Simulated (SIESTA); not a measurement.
## Energy of NiO2 along an even scaling of the cell

System: NiO2 (P-3m1, 3 atoms in the cell).
Method: Kohn-Sham DFT of a periodic cell, LDA, PseudoDojo 0.4 standard, converted to PSML, spin-polarised (SIESTA 5.4.2).

The 7 runs differ only in the geometry, by an even scaling of the cell at fixed fractional positions. The structure derives from a Materials Project entry.

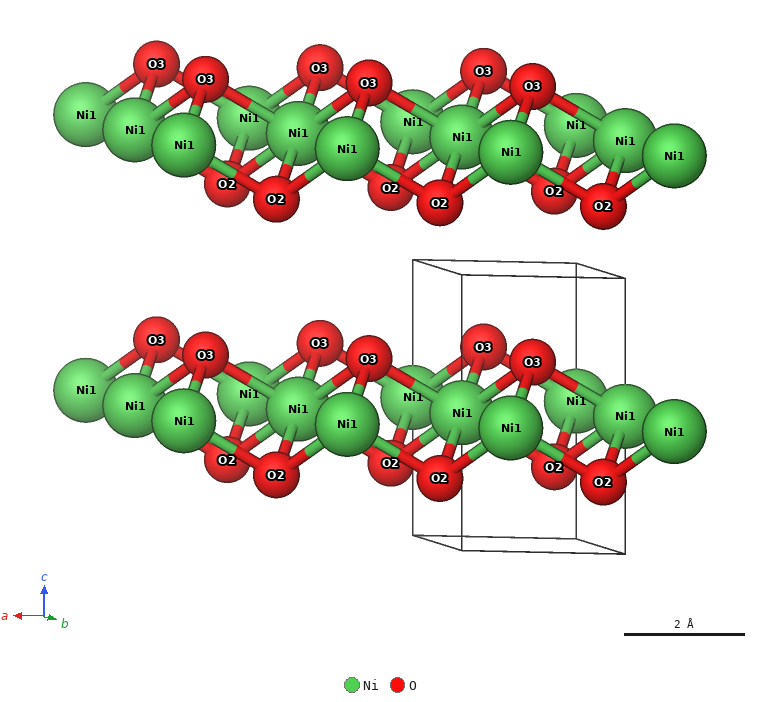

Figure 1. The structure of run 4 (ball-and-stick view of the cell of the calculation, repeated 3 × 2 × 2, seen at an oblique angle; atoms are numbered from 1 in the order of the input). An atom can appear more than once, as a periodic image.

**Input of run 4**
```
SystemName                      NiO2
SystemLabel                     NiO2
NumberOfSpecies                 2
NumberOfAtoms                   3
%block ChemicalSpeciesLabel
  1  28 Ni
  2   8 O
%endblock ChemicalSpeciesLabel

LatticeConstant                 1.0 Ang
%block LatticeVectors
     2.7987818650     0.0000000000     0.0000000000
    -1.3993909325     2.4238161948     0.0000000000
     0.0000000000     0.0000000000     4.6182730000
%endblock LatticeVectors
AtomicCoordinatesFormat         Fractional
%block AtomicCoordinatesAndAtomicSpecies
     0.0000000000     0.0000000000     0.5000000000  1  Ni
     0.3333333333     0.6666666667     0.2939610000  2  O
     0.6666666667     0.3333333333     0.7060390000  2  O
%endblock AtomicCoordinatesAndAtomicSpecies

%block kgrid.MonkhorstPack
    8   0   0  0.0
    0   8   0  0.0
    0   0   4  0.0
%endblock kgrid.MonkhorstPack
XC.Functional                   LDA
XC.Authors                      PW92
PAO.BasisSize                   DZP
PAO.EnergyShift                 0.003 Ry
Mesh.Cutoff                     800 Ry
Spin                            polarized
%block DM.InitSpin
    1   1.000
    2   0.000
    3   0.000
%endblock DM.InitSpin
OccupationFunction              FD
ElectronicTemperature           0.05 eV
MaxSCFIterations                200
SCF.MustConverge                false
SCF.Mixer.Method                Pulay
SCF.Mixer.Weight                0.1
SCF.Mixer.History               10
SCF.DM.Tolerance                5.0e-05
SCF.H.Tolerance                 1.0e-03 eV
WriteForces                     true
Charge.Mulliken                 end
%block PAO.Basis
  Ni 5
  n=3 0 2
    2.442 0.000
  n=4 0 2
    7.025 0.000
  n=3 1 2
    2.721 0.000
  n=4 1 1
    7.025
  n=3 2 2
    4.458 0.000
%endblock PAO.Basis
```

Command:
```bash
siesta < NiO2.fdf > NiO2.out 2>&1
```

Run 3 differs from it as follows:
```diff
-     2.7987818650     0.0000000000     0.0000000000
-    -1.3993909325     2.4238161948     0.0000000000
-     0.0000000000     0.0000000000     4.6182730000
+     2.7799975281     0.0000000000     0.0000000000
+    -1.3899987641     2.4075484819     0.0000000000
+     0.0000000000     0.0000000000     4.5872769453
```

**Results, with one run withheld**

```csv
run,volume per atom (Å³),"free energy per atom, from the lowest run given (meV)",pressure (GPa),gap on the mesh (eV)
1,9.816,2.51,4.41,0.86
2,10.025,0.00,−0.51,0.83
3,10.234,?,?,?
4,10.443,12.48,−8.75,0.79
5,10.652,26.14,−12.14,0.77
6,10.861,44.00,−15.20,0.75
7,11.070,65.63,−17.93,0.73
```

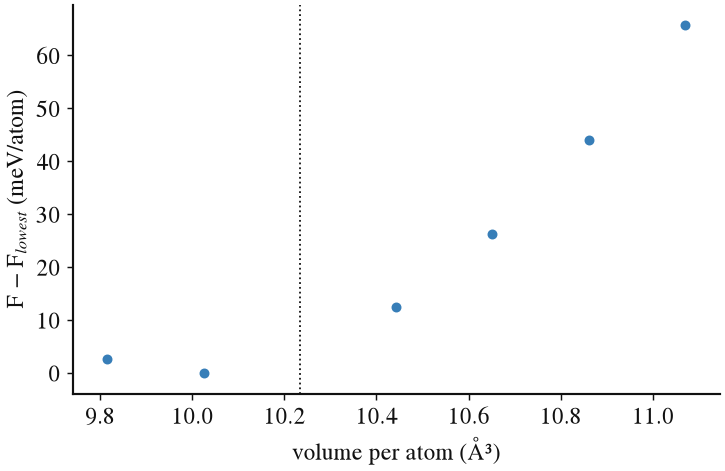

Figure 2. Free energy per atom of the runs given; the dotted line marks run 3.

What should run 3 give?

A cubic polynomial in V^(−2/3) (the Birch–Murnaghan form), fitted to the 6 runs given, misses them by at most 0.01 meV per atom. With x = V^(−2/3) − 0.20905 Å⁻², it reads F = 13.539 − 4245.1 x + 3.2825e+05 x² + 6.0713e+05 x³ (meV per atom). At run 3 it gives 3.56 meV per atom, and the run itself gives 3.56. The slope of the fit gives a pressure −dF/dV of −4.86 GPa there, and the run prints −4.86 GPa. The fit has its minimum at 10.003 Å³ per atom, where V d²F/dV² gives 224 GPa. Cell shape and fractional positions are held, so this is the stiffness under even scaling; the relaxed bulk modulus wasn't computed and can be far lower in a crystal of layers, chains or molecules like this one. The gap on the mesh goes, without turning, from 0.86 eV in run 1 to 0.73 eV in run 7; run 3 has 0.81 eV. These are gaps of this functional on this mesh, which can miss the band edges; they aren't the measured gap.

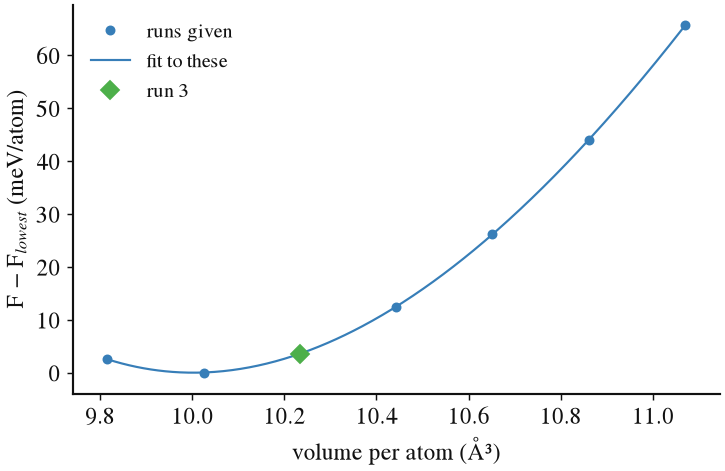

Figure 3. The fit and the withheld run.

**Some lines of the output (run 3)**
```
[...]
outcell: Cell volume (Ang**3)        :     30.7025
stepf: Fermi-Dirac step function
siesta: Etot    =     -5431.296545
siesta: FreeEng =     -5431.297055
        iscf     Eharris(eV)        E_KS(eV)     FreeEng(eV)     dDmax    Ef(eV) dHmax(eV)
siesta: E_KS(eV) =            -5457.5685
siesta: E_KS - E_eggbox =     -5457.5685
siesta: Etot    =     -5457.568547
siesta: FreeEng =     -5457.568564
siesta:         Fermi =      -6.553066
siesta: Cell volume =         30.702547 Ang**3
    Orbital volume contribution        =           1.287476 eV
```

Notes: Points of doubt noted for this run: mulliken charges mean little with such far-reaching orbitals. Semilocal DFT without U tends to delocalise the d electrons of such compounds and to underestimate the gap. With a small basis of atomic orbitals these values can differ much from converged plane-wave results.

Timing: 7 timed runs behind this (LDA single point; inputs of 3 atoms) took 48 to 54 s of wall time each (median 53 s), on one thread of Arm Neoverse V2. Launch command of the longest: `siesta NiO2.fdf > NiO2.out 2>&1`. The hosts were shared, so the times are rough.
